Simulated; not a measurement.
# SnP: single-point calculation

SnP (I4mm, 2 atoms in the cell), computed with DFT, LDA, plane waves, PAW, no spin polarisation.

The structure derives from an entry of the Crystallography Open Database. Figures and captions count atoms from 1; the log counts them from 0 in places.

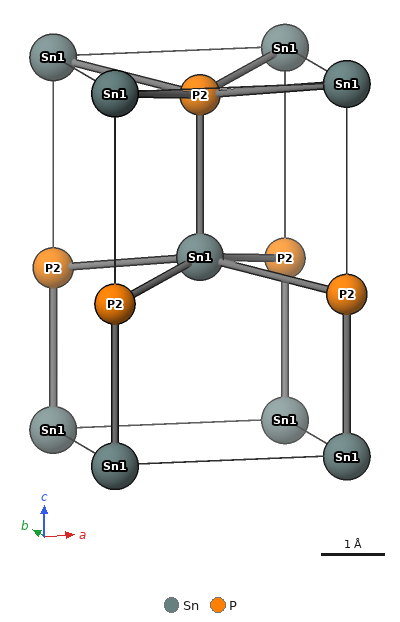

*The structure (ball-and-stick view of the cell 2 times as large as that of the calculation, set on its symmetry axes, seen slightly off an axis; atoms are numbered from 1 in the order of the input). An atom can appear more than once, as a periodic image.*

Near neighbours in the periodic cell (some may lie outside the picture): Sn has 5 P at 2.61 to 2.73 Å; P has 5 Sn at 2.61 to 2.73 Å.

Input file
```yaml
crystal:
  lattice:
    - [-1.90887335058, 1.90887335058, 3.002238761602]
    - [1.90887335058, -1.90887335058, 3.002238761602]
    - [1.90887335058, 1.90887335058, -3.002238761602]
  atoms:
    - { symbol: Sn, position: [-0.003524274569936, -0.003524274569936, -1.071622355152e-18] }
    - { symbol: P, position: [0.4315242745699, 0.4315242745699, 1.780212383504e-18] }
basis:
  ecutwfc: 420
  ecutrho_ratio: 4
kpoints:
  mp_grid: { grid: [8, 8, 8] }
hamiltonian:
  xc: lda
scf:
  occupations: { method: gaussian, width: 0.05 }
  lower_state_search: standard
output:
  forces: true
  stress: true
  write_density: true
  write_potential: true
  elf: true
  volumetric_format: npy
```

Run as:
```bash
dft run input.yaml --threads 4 --pin off --max-ram 8192MiB --backend cpu --events-out ev --progress --plain --runs-dir out
```

What the program printed
```
Engine: dft, aarch64-unknown-linux-gnu
Pseudopotentials: kind: paw
Pseudopotential: Sn, paw, valence charge 14, recommended cutoff 420 eV (normal), Sn.paw
Pseudopotential: P, paw, valence charge 5, recommended cutoff 420 eV (normal), P.paw
Functional definition: SPW92
  exchange = slater_x
  correlation = pw_c
Crystal: 2 atoms, lattice volume = 43.758 Å³
Basis set: ecut = 420 eV, 871 PW (Γ)
Bands: 14, of which v1, the nominal top of the filled ones, is band 10 counted from 1 (9 counted from 0)
Symmetry: 8 space group operations
Space group: I4mm (ITA 107), of the structure as read, at distance tolerance 3.5e-5 Å
k-points: 59 of 512 (time reversal used)
Non-local potential: Sn, projectors of the file, l = 0: 2, l = 1: 2, l = 2: 2, l = 3: 2
Non-local potential: P, projectors of the file, l = 0: 2, l = 1: 2, l = 2: 2
PAW form: soft (Blöchl's): semilocal exchange-correlation on the pseudo side does not see the compensation charge
PAW frozen core: Sn, regenerated for the run's functional, and the local potential with it (the file was generated under x = pbe(κ = 0.804, μ = 0.2195149727645171), c = pbe(β = 0.06672455060314922))
PAW frozen core: P, regenerated for the run's functional, and the local potential with it (the file was generated under x = pbe(κ = 0.804, μ = 0.2195149727645171), c = pbe(β = 0.06672455060314922))
PAW one-centre angular grid: Sn, 590 points (default); XC on 64 Gauss nodes
PAW one-centre angular grid: P, 110 points (default); XC on 64 Gauss nodes
Initial density: superposition of atomic densities (neutral atoms: chi_scale 0, normalization atom), corrected by the library's trained network
Initial wavefunctions: pseudopotential atomic-orbital guess
Functional: x = slater, c = lda
SCF iter   1: F=—  HF=-6605.587406 eV  |F-HF|=—  |Δ(HF+E_count)|=         —  Δρ=6.78e-3  dr2=1.68e-2  ethr=1.77e-3  ⟨swp⟩=6.4  Hψ=5322  notcnv=0
preconditioner: auto → none  [insulator: Δε(μ)=0.077 eV  Ē_g=18.311 eV  σ=0.050 eV  W_gap=0.58  n_scr=14 (ndim 8)  ℏωp=24.5 eV  f_vac=0.000  D(μ)=0.58/eV (n_scr^D=0)  ε∞_Penn≈2.8]
SCF iter   2: F=—  HF=-6605.581037 eV  |F-HF|=—  |Δ(HF+E_count)|=   6.37e-3  Δρ=3.19e-3  dr2=4.18e-3  ethr=8.84e-5  ⟨swp⟩=2.0  Hψ=1492  notcnv=0  defer=3
SCF iter   3: F=—  HF=-6605.579664 eV  |F-HF|=—  |Δ(HF+E_count)|=   1.37e-3  Δρ=4.99e-4  dr2=6.79e-5  ethr=2.20e-5  ⟨swp⟩=2.7  Hψ=1399  notcnv=0  defer=3
SCF iter   4: F=—  HF=-6605.579651 eV  |F-HF|=—  |Δ(HF+E_count)|=   1.26e-5  Δρ=3.05e-4  dr2=3.92e-5  ethr=3.57e-7  ⟨swp⟩=2.1  Hψ=1381  notcnv=0  defer=3
SCF iter   5: F=—  HF=-6605.579631 eV  |F-HF|=—  |Δ(HF+E_count)|=   1.96e-5  Δρ=8.44e-5  dr2=2.49e-6  ethr=2.07e-7  ⟨swp⟩=2.1  Hψ=1334  notcnv=0  defer=3
SCF iter   6: F=-6605.579630 eV  HF=-6605.579630 eV  |F-HF|=6.15e-8  |Δ(HF+E_count)|=   1.44e-6  Δρ=1.10e-5  dr2=7.31e-8  ethr=5.26e-10  ⟨swp⟩=11.5  Hψ=6954  notcnv=0
SCF 1 converged in 6 iterations: F = -6605.579630 eV  dr2 = 7.31e-8
  greatest PAW one-centre occupation: 0.993 electrons in one spin orbital (limit 2), on the Sn atom at site 0 (counted from 0), in its partial waves of l = 2
SCF converged after 6 iterations
Free energy (F): -6605.579630 eV
Harris-Foulkes:  -6605.579630 eV  (|F-HF|=6.15e-8)
Internal energy: -6605.578933 eV  (E = F + TS)
E sigma→0 (E₀):  -6605.579281 eV
Entropy (-TS):   -0.000697 eV (-0.349 meV/atom)
Fermi energy:    9.871937 eV
--- Per-component energies (eV) ---
  E_band       = -78.067175
  E_kinetic    = 258.272475
  E_local      = -986.390761  (includes V_loc(G=0)·N_el)
  E_nonlocal   = 7.606436
  E_hartree    = 583.238872
  E_xc         = -440.198657
  E_vxc        = -159.556064  (∫ρ·V_xc dr)
  E_paw        = -4535.616432  (= ΣΔE_a)
  E_vpaw       = -364.475248  (= ΣTr[D̂ρ^β])
  E_aug_tail   = 0.000002  (compensation charges beyond the density's cutoff)
  E_ewald      = -1493.033118
  E_core_change = 0.542250  (= ΣΔE_core)
  E_smearing   = -0.000697  (= −TS)
  E_closure    = 0.000000  (closes the sum)
  Σ components = -6605.579630   (vs F -6605.579630, Δ=0.00e0)
--- Forces (eV/Å), atoms counted from 1 ---
  atom   1  Sn    -0.00000000    -0.00000000     0.09394670
  atom   2  P      0.00000000     0.00000000    -0.09395115
  max |Σ_I F_I| component: 4.45e-6 eV/Å
--- Stress (GPa, compression-positive) ---
       -1.835938      -0.000000      -0.000000
       -0.000000      -1.835938       0.000000
       -0.000000      -0.000000      -1.089845
  P = ⅓ Tr σ = -1.5872 GPa (-15.872 kbar)
--- Band table (eV; the first three rows and the last of 59) ---
  k-point 0: bands = ["-11.7041", "-11.6989", "-11.6915", "-11.6713", "-11.6713", "-3.4170", "7.8292", "8.2638", "8.2638", "8.8402", "13.6592", "14.5986", "14.5986", "15.0304"]
  k-point 1: bands = ["-11.7024", "-11.6962", "-11.6893", "-11.6744", "-11.6671", "-3.1276", "5.9582", "7.7497", "8.3626", "10.5778", "13.1718", "13.8117", "13.9175", "15.6845"]
  k-point 2: bands = ["-11.7217", "-11.6885", "-11.6823", "-11.6650", "-11.6567", "-2.2754", "4.5157", "6.7765", "7.3088", "9.4841", "12.7059", "13.8530", "14.5192", "16.7896"]
  k-point 58: bands = ["-11.7447", "-11.7114", "-11.6803", "-11.6363", "-11.6363", "-0.9952", "2.7115", "6.2693", "6.5940", "6.5940", "12.5800", "17.7232", "17.7271", "17.7271"]
```

File rho_z.tsv
```
# z_ang	rho[e/angstrom^3]
# format = dft-planar-average/11
# lattice	-1.908873351	1.908873351	3.002238762
# lattice	1.908873351	-1.908873351	3.002238762
# lattice	1.908873351	1.908873351	-3.002238762
# sites	2
# site	50	-0.000000000	-0.000000000	-0.021161427
# site	15	0.000000000	0.000000000	2.591077807
0.000000	9.816998e-1
0.149535	9.496587e-1
0.299071	8.622469e-1
0.448606	7.410835e-1
0.598141	6.106231e-1
0.747677	4.894833e-1
0.897212	3.873531e-1
1.046747	3.066278e-1
1.196283	2.455720e-1
1.345818	2.008529e-1
1.495353	1.690401e-1
1.644889	1.473331e-1
1.794424	1.337828e-1
1.943959	1.272513e-1
2.093495	1.272513e-1
2.243030	1.337828e-1
2.392565	1.473331e-1
2.542100	1.690401e-1
2.691636	2.008529e-1
2.841171	2.455720e-1
2.990706	3.066278e-1
3.140242	3.873531e-1
3.289777	4.894833e-1
3.439312	6.106231e-1
3.588848	7.410835e-1
3.738383	8.622469e-1
3.887918	9.496587e-1
```

File v_z.tsv
```
# z_ang	v_es[eV]	v_tot[eV]
# format = dft-planar-average/11
# xc	lda
# density_cutoff_ev	1680
# datasets	Sn=:simpson_from_first_knot:soft:shift=-1220914	P=:simpson_from_first_knot:soft:shift=-1724147
# lattice	-1.908873351	1.908873351	3.002238762
# lattice	1.908873351	-1.908873351	3.002238762
# lattice	1.908873351	1.908873351	-3.002238762
# sites	2
# site	50	-0.000000000	-0.000000000	-0.021161427
# site	15	0.000000000	0.000000000	2.591077807
0.000000	1.386424e0	-1.240561e1
0.149535	1.421150e0	-1.225738e1
0.299071	1.558378e0	-1.179556e1
0.448606	1.880490e0	-1.098053e1
0.598141	2.475003e0	-9.782045e0
0.747677	3.386853e0	-8.212589e0
0.897212	4.586727e0	-6.348859e0
1.046747	5.971497e0	-4.329897e0
1.196283	7.393627e0	-2.330602e0
1.345818	8.707291e0	-5.156712e-1
1.495353	9.801799e0	9.938119e-1
1.644889	1.060811e1	2.122016e0
1.794424	1.110650e1	2.841460e0
1.943959	1.133904e1	3.186645e0
2.093495	1.133904e1	3.186645e0
2.243030	1.110650e1	2.841460e0
2.392565	1.060811e1	2.122016e0
2.542100	9.801799e0	9.938119e-1
2.691636	8.707291e0	-5.156712e-1
2.841171	7.393627e0	-2.330602e0
2.990706	5.971497e0	-4.329897e0
3.140242	4.586727e0	-6.348859e0
3.289777	3.386853e0	-8.212589e0
3.439312	2.475003e0	-9.782045e0
3.588848	1.880490e0	-1.098053e1
3.738383	1.558378e0	-1.179556e1
3.887918	1.421150e0	-1.225738e1
```

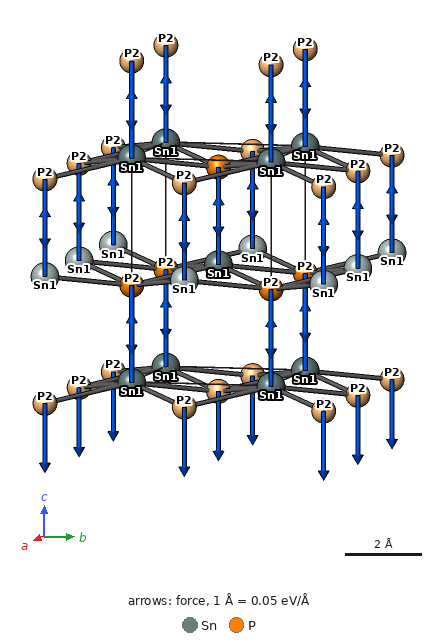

*Forces on the atoms as blue arrows (ball-and-stick view of the cell 2 times as large as that of the calculation, set on its symmetry axes, seen slightly off an axis; neighbours outside the cell are drawn fainter; atoms are numbered from 1 in the order of the input).*

The largest act on P2 (0.09 eV/Å); Sn1 (0.09 eV/Å). The geometry is not a stationary point of this energy.

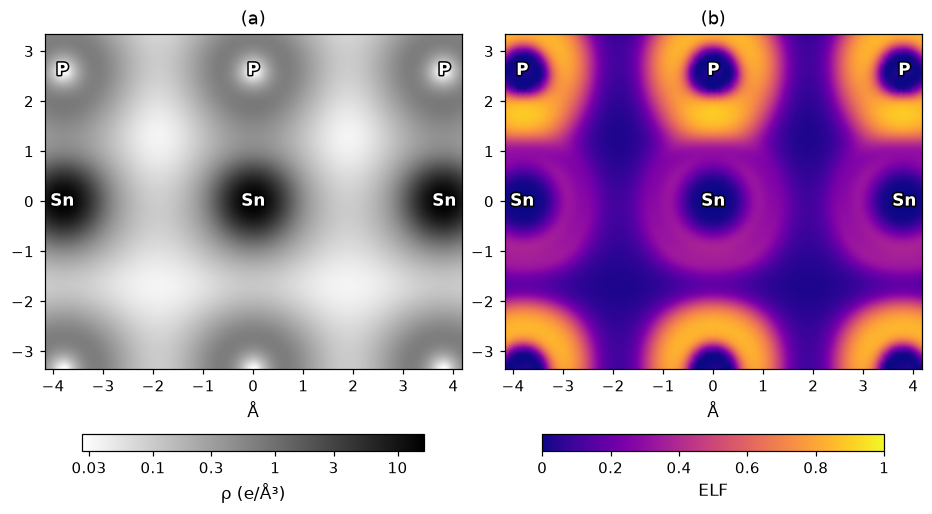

*(a) valence electron density; (b) ELF on the (010) plane of the conventional cell.*

The section cuts through Sn and P sites. Sn–P (2.61 Å): the density is about 0.43 e/Å³ at the midpoint; the ELF is about 0.65 at the midpoint. Away from the nuclei the density in this plane falls to 0.04 e/Å³ at its lowest. In a PAW calculation such maps are meaningful between the atoms, not at the nuclei.

Key numbers

```csv
quantity,value
outcome,converged
space group (tolerance 0.01 Å),I4mm (107)
electrons treated,19
free energy,−6605.5796 eV
Fermi energy,9.872 eV
pressure,−1.59 GPa
largest force (length of the vector),0.094 eV/Å
hardware,"4 threads of Arm Neoverse V2, 24 GiB of memory available, shared host"
wall time,1.2 s (CPU time 4.2 s)
peak memory,0.35 GiB
```

Remarks

Settings chosen away from the usual ones: scf.lower_state_search = "standard", hamiltonian.xc = "lda".
